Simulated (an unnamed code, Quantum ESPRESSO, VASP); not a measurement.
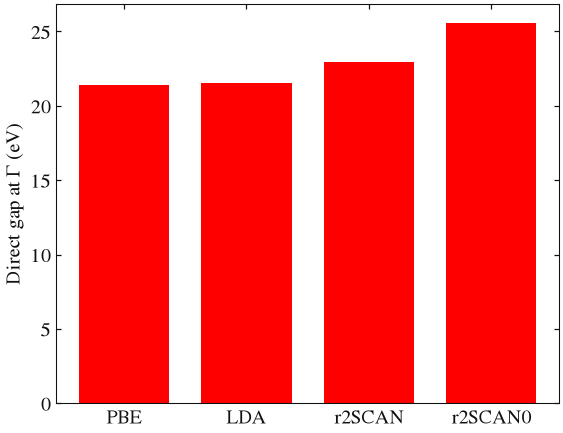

Direct gap at Γ, by several methods on one cell of rocksalt LiH, space group Fm-3m, 2 atoms in the primitive cell; cubic a = 4.018 Å. All runs are without spin-orbit coupling and carry no moments. The smallest gap is indirect or lies off these points.

```csv
method,program,Γ (eV)
PBE,Quantum ESPRESSO,21.40
LDA,Quantum ESPRESSO,21.56
r2SCAN,Quantum ESPRESSO,22.92
r2SCAN0,unnamed code,25.54
```

One method is left out: B3LYP. Predict its row. It was run as: B3LYP with D4 dispersion, VASP PAW PBE potentials, release 54 (Li_sv, H), 6×6×6 k mesh, 520 eV cutoff, tetrahedron occupations (VASP 6.6.1).

Exact exchange opens the gap over the semilocal values shown, the highest of which is 22.92 eV (r2SCAN) at Γ. B3LYP gives 24.04 eV at Γ, which is +2.64 eV from PBE at Γ.

How do the methods rank at Γ?

From low to high: PBE 21.40, LDA 21.56, r2SCAN 22.92, B3LYP 24.04, r2SCAN0 25.54 eV.

Settings. PBE: SSSP 1.3 efficiency PBE, 11×11×11 k mesh, 816 eV cutoff, Fermi-Dirac smearing of 0.05 eV (Quantum ESPRESSO). LDA: GBRV 1.5 LDA, 11×11×11 k mesh, 612 eV cutoff, Fermi-Dirac smearing of 0.05 eV (Quantum ESPRESSO 7.5). r2SCAN: SG15 PBE 1.2, 8×8×8 k mesh, 952 eV cutoff, Fermi-Dirac smearing of 0.05 eV (Quantum ESPRESSO). r2SCAN0: JTH PAW, 7×7×7 k mesh in the self-consistent step, 1170 eV cutoff, Gaussian smearing of 0.02 eV (unnamed code).

These are five of the 7 methods that were run on this cell. The runs come from different programs and meshes, which adds differences of its own. LDA, GGA and most meta-GGA functionals understate gaps. B3LYP and r2SCAN0: the PAW data sets were made with another functional. r2SCAN: the potentials were made for another functional. B3LYP: the k mesh is coarse, so the values aren't converged, least of all with exact exchange. r2SCAN0: the k mesh is thin for exact exchange. Over all k points computed the smallest gap is 3.18 eV in PBE, 2.82 eV in LDA, 3.66 eV in r2SCAN, 4.80 eV in B3LYP and 5.65 eV in r2SCAN0, and a mesh with an odd division can miss a smaller one.

Wall time of the runs with 2 atoms in the input: unnamed code, 28 s on 2 threads. They ran on various Arm Neoverse and Intel Xeon processors. The times give a sense of scale. The hosts were shared with other jobs. The unnamed code was a development build.
